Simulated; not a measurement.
```yaml
crystal:
  lattice:
    - [6.59795, 0.00000, 0.00000]
    - [0.00000, 0.00000, -6.59795]
    - [0.00000, 6.59795, 0.00000]
  atoms:
    - { symbol: Ca, position: [0.50000, 0.50000, 0.00000] }
    - { symbol: Ca, position: [0.00000, 0.50000, 0.50000] }
    - { symbol: Ca, position: [0.00000, 0.00000, 0.00000] }
    - { symbol: Ca, position: [0.50000, 0.00000, 0.50000] }
    - { symbol: Se, position: [0.75000, 0.75000, 0.25000] }
    - { symbol: Se, position: [0.25000, 0.75000, 0.75000] }
    - { symbol: Se, position: [0.25000, 0.25000, 0.25000] }
    - { symbol: Se, position: [0.75000, 0.25000, 0.75000] }
```

Space group F-43m; a structure from a database of computed crystals, not necessarily the ambient phase; changed on purpose from its base cell (strained, and its atoms moved where the space group lets them).

Method: DFT PBE, scalar-relativistic, plane waves, PAW.

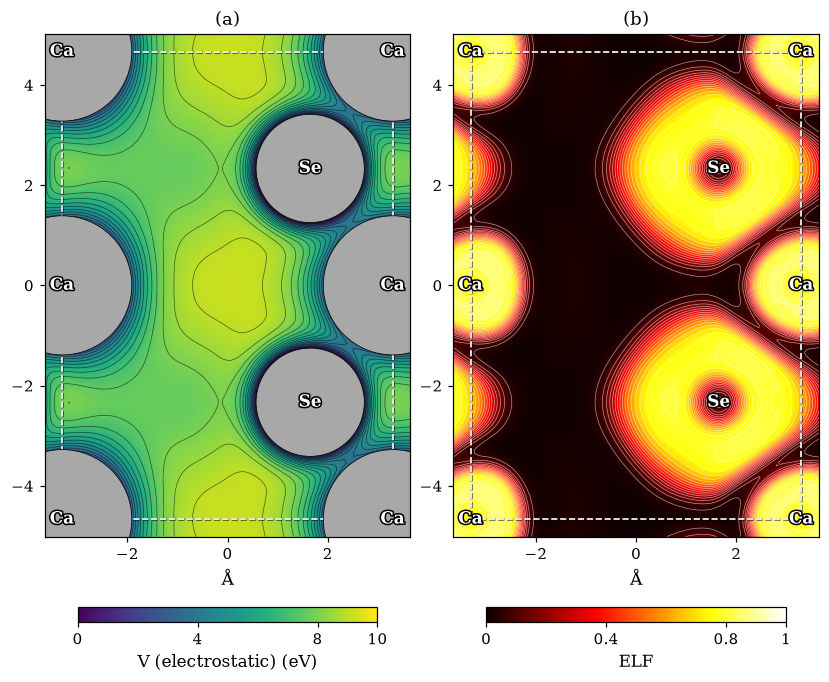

CaSe. (a) electrostatic potential (local pseudopotential plus Hartree) felt by an electron; (b) ELF on the (101) plane of the conventional cell. Grey discs cover the atomic cores in the potential map.

Core electrons are frozen (PAW), and the valence fields are smoothed inside the atomic spheres.

### Read the bonding off the picture.

- The section cuts through Ca and Se sites.
- Ca–Se (2.86 Å): the ELF is about 0.45 at the midpoint: a largely ionic contact.
- The features right at Ca lie inside the PAW spheres, where the map follows smoothed inner orbitals and isn't to be read closely.
- Outside the cores the potential energy rises away from the atoms and is highest about 2.9 Å from the nearest atoms; its zero is arbitrary.

Time and hardware: the PBE single point behind this (2 atoms in its input) took 5 s of wall time on one thread (processor not recorded). The command was `dft run input.yaml --threads 1 --pin off --max-ram 1331MiB --backend cpu --events-out ev --progress --plain --runs-dir out`. The program was a development build.
